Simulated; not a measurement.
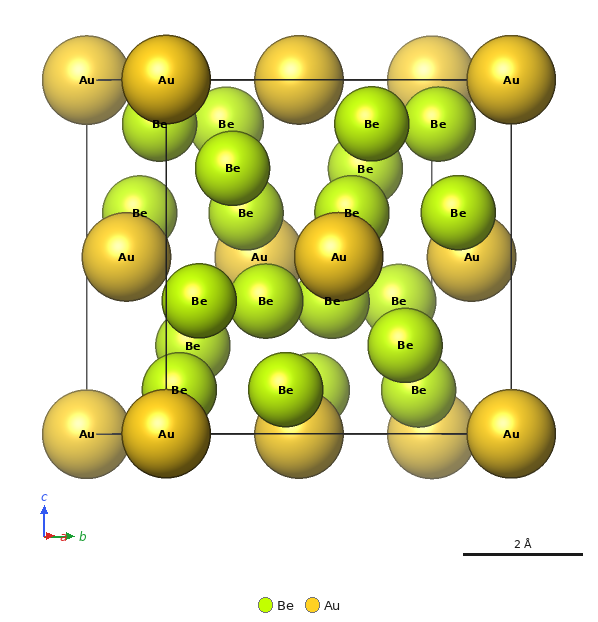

Fig. 1: The input geometry (spheres-only view of the cell 4 times as large as that of the calculation, set on its symmetry axes, seen at an oblique angle). An atom can appear more than once, as a periodic image.

# Run report: Be5Au, geometry relaxation

System: Be5Au (F-43m, 6 atoms in the cell).
Method: DFT r2SCAN, scalar-relativistic, plane waves, PAW, no spin polarisation.

The structure derives from an entry of the Crystallography Open Database. It belongs to a series of runs on one base structure; here: equal strain along all axes, cell held, atoms relaxed: -2.0 %.

What the program printed:
```
Warning: output.stress: scf.convergence.dr2_threshold = 6.4e-8 eV (the default of a walk held to its f_tol) is looser than the 6e-10 eV advised for a printed stress (1e-10 eV for each atom of the cell: 6). What an SCF threshold leaves in a stress goes as its square root, and in the free energy as the threshold itself, and one threshold admits the most on a small cell: of the crystals measured, under no hybrid functional and no lock of the moments, on runs that ended without the residual-converged pass, on stresses that held no estimate of that error, the worst erred by over 100 MPa in a component at 1e-7 eV an atom and by under 5 at 1e-10. Every solve of this run answers to scf.convergence.dr2_threshold, and the tensor of one is reported: a single SCF on the reported geometry and on this run's grids (its basis.xc_grid and basis.ecutrho_ratio typed), with scf.convergence.dr2_threshold at 6e-10 eV or tighter, prints it and tightens no other solve. Else set scf.convergence.dr2_threshold to 6e-10 eV or tighter. The threshold is an SCF's pass mark: one that does not reach it within its budget of iterations ends unconverged, or closes short of it on a stop that the run arms, and scf.convergence.dr2_threshold's page says what that costs each kind of run
Engine: dft, x86_64-unknown-linux-gnu
Pseudopotentials: kind: paw
Pseudopotential: Be, paw, valence charge 2, recommended cutoff 500 eV (meta_gga), Be.paw
Pseudopotential: Au, paw, valence charge 19, recommended cutoff 500 eV (meta_gga), Au.paw
Functional definition: r2SCAN
  parameter k0 = 0.174
  parameter k1 = 0.065
  parameter a1 = 4.9479
  exchange = r2scan_x(k0 = k0, k1 = k1, a1 = a1)
  correlation = r2scan_c
Crystal: 6 atoms, lattice volume = 53.344 Å³
Basis set: ecut = 500 eV, 1363 PW (Γ), exchange–correlation on 128×128×128 points (64 copies of the dense FFT grid, shifted against one another)
Bands: 21, of which v1, the nominal top of the filled ones, is band 15 counted from 1 (14 counted from 0)
Symmetry: 24 space group operations
Space group: F-43m (ITA 216), of the structure as read, at distance tolerance 3.8e-5 Å
k-points: 47 of 1000 (time reversal used)
Non-local potential: Be, projectors of the file, l = 0: 2, l = 1: 2, l = 2: 1
Non-local potential: Au, projectors of the file, l = 0: 3, l = 1: 2, l = 2: 2, l = 3: 1
PAW form: soft (Blöchl's): semilocal exchange-correlation on the pseudo side does not see the compensation charge
PAW frozen core: Be, regenerated for the run's functional (the file was generated under x = pbe(κ = 0.804, μ = 0.2195149727645171), c = pbe(β = 0.06672455060314922))
PAW frozen core: Au, regenerated for the run's functional (the file was generated under x = pbe(κ = 0.804, μ = 0.2195149727645171), c = pbe(β = 0.06672455060314922))
PAW one-centre angular grid: Be, 302 points (default); XC on 255 of its mesh's 2635 points in the sphere
PAW one-centre angular grid: Au, 590 points (default); XC on 160 Gauss nodes
Initial density: superposition of atomic densities (neutral atoms: chi_scale 0, normalization atom), corrected by the library's trained network
Initial wavefunctions: pseudopotential atomic-orbital guess
Functional: x = r2scan, c = r2scan; τ floored in thin density (d = 2e-4 eV/Å³)
SCF iter   1: F=—  HF=-13630.598732 eV  |F-HF|=—  |Δ(HF+E_count)|=         —  Δρ=9.36e-3  dr2=7.22e-2  dr2_τ=1.67e-1  ethr=1.77e-3  ⟨swp⟩=5.6  Hψ=4749  notcnv=0
preconditioner: auto → Kerker (q_TF=auto, 2.465 Å⁻¹)  [metal: Δε(μ)=0.091 eV  Ē_g=11.330 eV  σ=0.100 eV  W_gap=0.41  n_scr=14 (ndim 8)  ℏωp=23.3 eV  f_vac=0.000  D(μ)=1.12/eV (n_scr^D=8)]
SCF iter   2: F=—  HF=-13630.634742 eV  |F-HF|=—  |Δ(HF+E_count)|=   3.60e-2  Δρ=3.70e-3  dr2=8.88e-3  dr2_τ=1.78e-3  ethr=2.49e-4  ⟨swp⟩=2.0  Hψ=2085  notcnv=0  defer=77
preconditioner: auto → none  [insulator: Δε(μ)=0.158 eV  Ē_g=11.301 eV  σ=0.100 eV  W_gap=0.50  n_scr=14 (ndim 8)  ℏωp=23.3 eV  f_vac=0.000  D(μ)=1.17/eV (n_scr^D=8)  ε∞_Penn≈5.3]
SCF iter   3: F=—  HF=-13630.633730 eV  |F-HF|=—  |Δ(HF+E_count)|=   1.01e-3  Δρ=1.31e-3  dr2=6.75e-4  dr2_τ=9.23e-5  ethr=3.06e-5  ⟨swp⟩=2.1  Hψ=1263  notcnv=0  defer=77
SCF iter   4: F=—  HF=-13630.633774 eV  |F-HF|=—  |Δ(HF+E_count)|=   4.45e-5  Δρ=4.08e-4  dr2=8.46e-5  dr2_τ=1.54e-6  ethr=2.33e-6  ⟨swp⟩=2.4  Hψ=1572  notcnv=0  defer=77
SCF iter   5: F=—  HF=-13630.633759 eV  |F-HF|=—  |Δ(HF+E_count)|=   1.50e-5  Δρ=1.03e-4  dr2=3.93e-6  dr2_τ=1.51e-7  ethr=2.92e-7  ⟨swp⟩=2.5  Hψ=1417  notcnv=0  defer=77
SCF iter   6: F=-13630.633759 eV  HF=-13630.633759 eV  |F-HF|=5.03e-8  |Δ(HF+E_count)|=   1.17e-7  Δρ=1.48e-5  dr2=1.04e-7  dr2_τ=7.54e-9  ethr=5.52e-9  ⟨swp⟩=12.3  Hψ=6838  notcnv=0
SCF 1 converged in 6 iterations: F = -13630.633759 eV  dr2 = 1.04e-7
  greatest PAW one-centre occupation: 1.003 electrons in one spin orbital (limit 2), on the Au atom at site 5 (counted from 0), in its partial waves of l = 0
relax step   1: F+E_penalty+E_count = -13630.63375913 eV  Δ(F+E_penalty+E_count) = +0.000e0 eV  max|allowed force component| = 1.635e-2 eV/Å  Δτ_max = 0.0000 Å  (6 SCF iters, dr2 threshold 1.60e-6 eV, accepted)
Initial density: handed on by an earlier stage of this run
Initial wavefunctions: those handed on with the density
iter 1 solved again at ethr=8.77e-8 eV; its pass at ethr=3.10e-3 eV (dr2=2.54e-5 eV) is discarded
SCF iter   1: F=—  HF=-13630.633821 eV  |F-HF|=—  |Δ(HF+E_count)|=         —  Δρ=1.49e-4  dr2=2.55e-5  dr2_τ=9.03e-7  ethr=8.77e-8  ⟨swp⟩=2.0  Hψ=3203  notcnv=0
preconditioner: auto → none  [insulator: Δε(μ)=0.167 eV  Ē_g=11.267 eV  σ=0.100 eV  W_gap=0.52  n_scr=14 (ndim 8)  ℏωp=23.3 eV  f_vac=0.000  D(μ)=1.19/eV (n_scr^D=8)  ε∞_Penn≈5.3]
SCF iter   2: F=—  HF=-13630.633811 eV  |F-HF|=—  |Δ(HF+E_count)|=   9.60e-6  Δρ=2.45e-5  dr2=3.94e-7  dr2_τ=2.72e-8  ethr=8.77e-8  ⟨swp⟩=2.2  Hψ=1174  notcnv=0
SCF iter   3: F=-13630.633811 eV  HF=-13630.633811 eV  |F-HF|=9.17e-9  |Δ(HF+E_count)|=   1.15e-7  Δρ=6.92e-6  dr2=1.13e-8  dr2_τ=2.47e-9  ethr=2.21e-10  ⟨swp⟩=10.8  Hψ=5899  notcnv=0
SCF 2 converged in 3 iterations: F = -13630.633811 eV  dr2 = 1.13e-8
relax step   2: F+E_penalty+E_count = -13630.63381138 eV  Δ(F+E_penalty+E_count) = -5.225e-5 eV  max|allowed force component| = 6.046e-3 eV/Å  Δτ_max = 0.0007 Å  (3 SCF iters, accepted)
iter 1 solved again at ethr=3.89e-11 eV; its pass at ethr=3.10e-3 eV (dr2=1.13e-8 eV) is discarded
SCF iter   1: F=—  HF=-13630.633811 eV  |F-HF|=—  |Δ(HF+E_count)|=         —  Δρ=6.92e-6  dr2=1.13e-8  dr2_τ=2.47e-9  ethr=3.89e-11  ⟨swp⟩=1.0  Hψ=4311  notcnv=0
SCF iter   2: F=-13630.633811 eV  HF=-13630.633811 eV  |F-HF|=2.52e-9  |Δ(HF+E_count)|=   7.18e-9  Δρ=3.37e-6  dr2=2.38e-9  dr2_τ=5.41e-10  ethr=3.89e-11  ⟨swp⟩=6.1  Hψ=4215  notcnv=0
SCF 3 converged in 2 iterations: F = -13630.633811 eV  dr2 = 2.38e-9
```

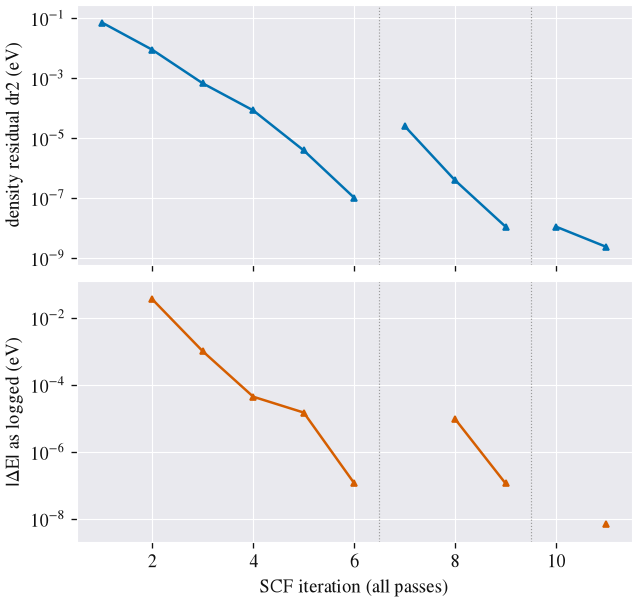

Fig. 2: Convergence of the self-consistent field: density residual dr2 and size of the energy change against the SCF iteration. Dotted lines part the SCF passes that the log prints in full.

```
SCF converged after 2 iterations
Free energy (F): -13630.633811 eV
Harris-Foulkes:  -13630.633811 eV  (|F-HF|=2.52e-9)
Internal energy: -13630.627855 eV  (E = F + TS)
E sigma→0 (E₀):  -13630.630833 eV
Entropy (-TS):   -0.005956 eV (-0.993 meV/atom)
Fermi energy:    13.785336 eV
--- Per-component energies (eV) ---
  E_band       = -328.994263
  E_kinetic    = 711.056816
  E_local      = -2712.913133  (includes V_loc(G=0)·N_el)
  E_nonlocal   = 91.957316
  E_hartree    = 1178.066656
  E_xc         = -316.416858
  E_vxc        = -424.893556  (∫ρ·V_xc dr)
  E_paw        = -10032.480322  (= ΣΔE_a)
  E_vpaw       = -376.855130  (= ΣTr[D̂ρ^β])
  E_aug_tail   = 0.001031  (compensation charges beyond the density's cutoff)
  E_vtau       = 26.518918  (kinetic-family band-sum trace: ∫τ·v_τ [+ j·A + Jᵃ·Aᵃ] dr)
  E_ewald      = -2549.662902
  E_core_change = -0.236459  (= ΣΔE_core)
  E_smearing   = -0.005956  (= −TS)
  E_closure    = 0.000000  (closes the sum)
  Σ components = -13630.633811   (vs F -13630.633811, Δ=0.00e0)
--- Forces (eV/Å), atoms counted from 1 ---
  atom   1  Be    -0.00604320     0.00604320    -0.00604320
  atom   2  Be    -0.00604320    -0.00604320     0.00604320
  atom   3  Be     0.00604320     0.00604320     0.00604320
  atom   4  Be     0.00604320    -0.00604320    -0.00604320
  atom   5  Be     0.00000000    -0.00000000    -0.00000000
  atom   6  Au    -0.00000000    -0.00000000    -0.00000000
  max |Σ_I F_I| component: 2.54e-17 eV/Å
--- Stress (GPa, compression-positive) ---
        9.864343      -0.000000      -0.000000
        0.000000       9.864343       0.000000
       -0.000000       0.000000       9.864343
  P = ⅓ Tr σ = 9.8643 GPa (98.643 kbar)
--- Band table (eV; the first three rows and the last of 47) ---
  k-point 0: bands = ["-96.7024", "-47.5023", "-47.5023", "-47.5023", "0.6327", "5.4733", "5.4733", "5.4733", "6.0308", "6.0308", "8.9077", "12.1415", "12.1415", "12.1415", "15.5128", "15.6881", "15.6881", "15.6881", "17.8482", "17.8482", "18.9792"]
  k-point 1: bands = ["-96.7024", "-47.5024", "-47.5023", "-47.5023", "0.7514", "5.4069", "5.5050", "5.5050", "6.0391", "6.0391", "8.8681", "11.3724", "12.0659", "12.0659", "15.4444", "15.4444", "15.5726", "16.3556", "17.7652", "17.7652", "19.0026"]
  k-point 2: bands = ["-96.7024", "-47.5028", "-47.5024", "-47.5024", "1.1014", "5.2170", "5.5607", "5.5607", "6.1019", "6.1019", "8.5961", "10.1971", "11.7974", "11.7974", "15.0271", "15.0271", "15.5861", "17.3763", "17.9377", "17.9377", "19.6053"]
  k-point 46: bands = ["-96.7024", "-47.5034", "-47.5032", "-47.5029", "4.1027", "4.5924", "4.9819", "5.0252", "6.5290", "6.7431", "7.2347", "7.6799", "8.3211", "11.9245", "12.6064", "16.3356", "16.7076", "19.5506", "21.1486", "21.3522", "22.0374"]
--- Relaxed structure (2 steps of the walk, 2 accepted, 0 SCFs on fresh bases) ---
  F+E_penalty+E_count = -13630.63381138 eV   max|allowed force component| = 6.046e-3 eV/Å
  atoms:
    - { symbol: Be, position: [0.37534271840403044, 0.8739718447879085, 0.37534271840403044] }
    - { symbol: Be, position: [0.37534271840403044, 0.37534271840403044, 0.8739718447879085] }
    - { symbol: Be, position: [0.37534271840403044, 0.37534271840403044, 0.37534271840403044] }
    - { symbol: Be, position: [0.8739718447879085, 0.37534271840403044, 0.37534271840403044] }
    - { symbol: Be, position: [0.75, 0.75, 0.75] }
    - { symbol: Au, position: [4.60778543725979e-18, 4.6319772161475384e-18, 4.628953243786569e-18] }
```

Trajectory as extended XYZ (Å, eV, eV/Å), 2 frames, from step=1 to step=2:
```
6
Lattice="0.0000 2.9878 2.9878 2.9878 0.0000 2.9878 2.9878 2.9878 0.0000" Properties=species:S:1:pos:R:3:forces:R:3 step=1 energy=-13630.63376
Be    3.7331    2.2425    3.7331   -0.0164   0.0164  -0.0164
Be    3.7331    3.7331    2.2425   -0.0164  -0.0164   0.0164
Be    2.2425    2.2425    2.2425    0.0164   0.0164   0.0164
Be    2.2425    3.7331    3.7331    0.0164  -0.0164  -0.0164
Be    4.4817    4.4817    4.4817    0.0000   0.0000   0.0000
Au    0.0000    0.0000    0.0000    0.0000   0.0000   0.0000
6
Lattice="0.0000 2.9878 2.9878 2.9878 0.0000 2.9878 2.9878 2.9878 0.0000" Properties=species:S:1:pos:R:3:forces:R:3 step=2 energy=-13630.63381
Be    3.7327    2.2429    3.7327   -0.0060   0.0060  -0.0060
Be    3.7327    3.7327    2.2429   -0.0060  -0.0060   0.0060
Be    2.2429    2.2429    2.2429    0.0060   0.0060   0.0060
Be    2.2429    3.7327    3.7327    0.0060  -0.0060  -0.0060
Be    4.4817    4.4817    4.4817    0.0000   0.0000   0.0000
Au    0.0000    0.0000    0.0000    0.0000   0.0000   0.0000
```

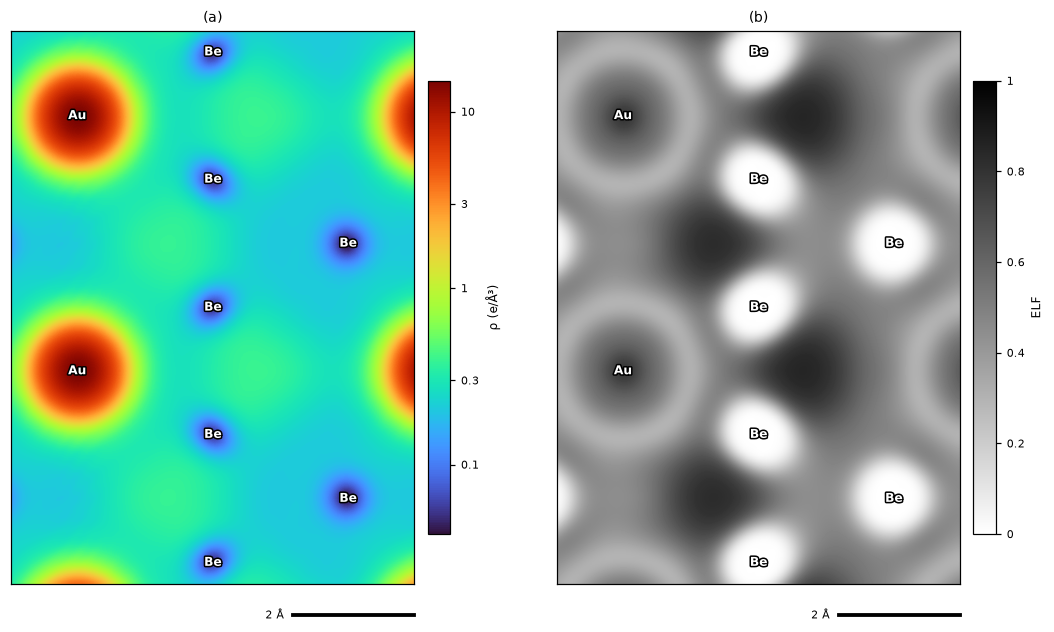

Fig. 3: (a) valence charge density (pseudo); (b) ELF on the (110) plane of the conventional cell. Be–Be (2.12 Å): ρ at the midpoint is about 0.32 e/Å³, a local maximum along the line; the ELF peaks at about 0.65 between the atoms. Be–Au (2.48 Å): ρ is about 0.43 e/Å³ halfway; the ELF is about 0.35 at the midpoint (no shared electron pair). Away from the nuclei the density in this plane falls to 0.2 e/Å³ at its lowest.  The strong features right at Au lie inside the PAW spheres (semicore, d or f shells) and say nothing about bonding. The plotted fields are those of the smooth pseudo-waves, so they aren't physical inside the PAW spheres.

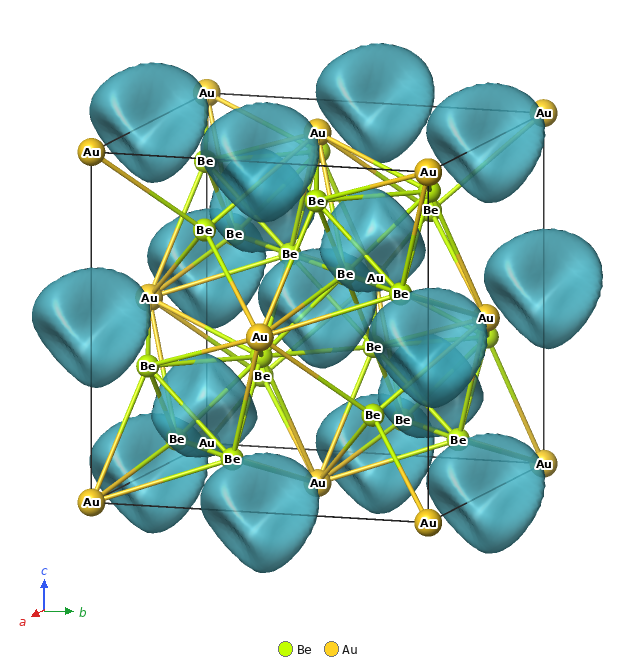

Fig. 4: Isosurface of the ELF at 0.6 (cyan), seen slightly off an axis. Core shells and regions of very low density are left out. Sticks mark near contacts. The outline is the cell set on symmetry axes. Values along some short contacts: Be–Be (2.11 Å): the ELF peaks at about 0.70 between the atoms. Be–Au (2.48 Å): the ELF is about 0.35 at the midpoint; no localised pair between them.

The run was set up as follows.

Input file:
```yaml
crystal:
  lattice:
    - [0.0, 2.9877978452, 2.9877978452]
    - [2.9877978452, 0.0, 2.9877978452]
    - [2.9877978452, 2.9877978452, 0.0]
  atoms:
    - { symbol: Be, position: [0.3752773535, 0.8741679394, 0.3752773535] }
    - { symbol: Be, position: [0.3752773535, 0.3752773535, 0.8741679394] }
    - { symbol: Be, position: [0.3752773535, 0.3752773535, 0.3752773535] }
    - { symbol: Be, position: [0.8741679394, 0.3752773535, 0.3752773535] }
    - { symbol: Be, position: [0.75, 0.75, 0.75] }
    - { symbol: Au, position: [0.0, 0.0, 0.0] }
basis:
  ecutwfc: 500
kpoints:
  mp_grid: { grid: [10, 10, 10] }
hamiltonian:
  xc: r2scan
scf:
  occupations: { method: gaussian, width: 0.1 }
output:
  forces: true
  stress: true
  eigenvalues: true
  write_density: true
  write_potential: true
  elf: true
  volumetric_format: npy
relax:
  adjacent_minimum: "off"
  f_tol: 0.008
  max_steps: 40
```

Launch command:
```bash
dft run input.yaml --threads 1 --pin off --max-ram 2560MiB --backend cpu --events-out ev --progress --plain --runs-dir out
```

Key numbers:

- outcome: converged
- space group (tolerance 0.01 Å): F-43m (216)
- electrons treated: 29
- free energy: −13630.6338 eV
- Fermi energy: 13.785 eV
- gap on the k-point mesh: none (metallic)
- pressure: 9.86 GPa
- final volume: 53.34 Å³
- largest force (length of the vector) at the end: 0.010 eV/Å
- final cell: a = 4.225 Å, b = 4.225 Å, c = 4.225 Å, α = 60.00°, β = 60.00°, γ = 60.00°
- hardware: 1 thread of Intel Xeon (Granite Rapids), 16 GiB of memory available, shared host
- wall time: 15 s
- peak memory: 0.61 GiB

Warnings of the run: the SCF threshold is looser than advised for the printed stress. Spin–orbit coupling is left out, which matters for Au. The cell is under a pressure of 9.9 GPa at this level, so it is not at its volume of zero pressure.
